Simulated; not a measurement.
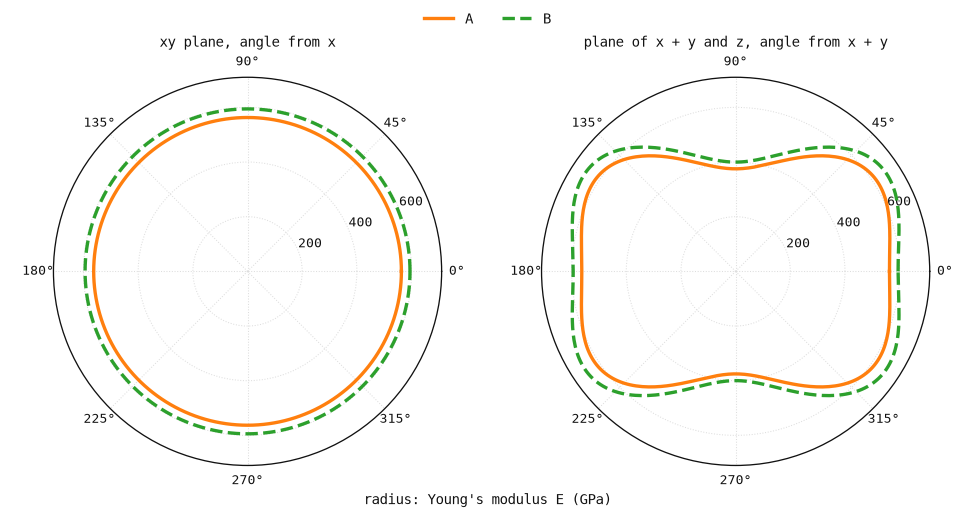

The figure compares two calculations of the directional Young's modulus. The first is for NbB₂, space group P6/mmm (No. 191).

Starting cell:
```yaml
crystal:
  lattice:
    - [3.06544, 0.00000, 0.00000]
    - [-1.53272, 2.65475, 0.00000]
    - [0.00000, 0.00000, 3.26635]
  atoms:
    - { symbol: Nb, position: [0.00000, 0.00000, 0.00000] }
    - { symbol: B, position: [0.33333, 0.66667, 0.50000] }
    - { symbol: B, position: [0.66667, 0.33333, 0.50000] }
```

Method: elastic stress-strain coefficients at zero temperature from small strains of the given cell, Voigt order xx yy zz yz xz xy, Cartesian axes of the cell vectors; plane waves with PAW datasets, Γ-centred k mesh. Level: LDA, no spin polarisation.

- wave cutoff: 420 eV
- k mesh: 18×18×14
- occupations: Fermi–Dirac
- smearing width: 0.15 eV
- ions: relaxed
- strain amplitude: 0.005

In the second, the cell is compressed by 2.1 % in volume, to 8.68 Å³/atom, with its shape relaxed.

**Which of A and B is the second calculation, and what did the change do?**

B. The bulk modulus rises from 324.4 to 352.0 GPa (+8.5 %), the shear modulus rises from 232.7 to 247.4 GPa (+6.3 %), the least Young's modulus over all directions rises from 375.1 to 399.7 GPa (+6.6 %) and the largest rises from 613.9 to 657.5 GPa (+7.1 %). The shift of the bulk modulus amounts to a pressure derivative K′ = −d ln K/d ln V of 3.93.

For both, limits of the calculation: metal sensitive to the k mesh.

Time and hardware: of two timed runs behind this (LDA elastic-constant; inputs of 3 atoms), the shorter needed 4.1 min of wall time and the longer 4.2 min, on one thread of Arm Neoverse V2. Launch command: `dft run input.yaml --threads 1 --pin off --max-ram 3072MiB --backend cpu --events-out ev --progress --plain --runs-dir out`. The hosts were shared, and the program was a development build.
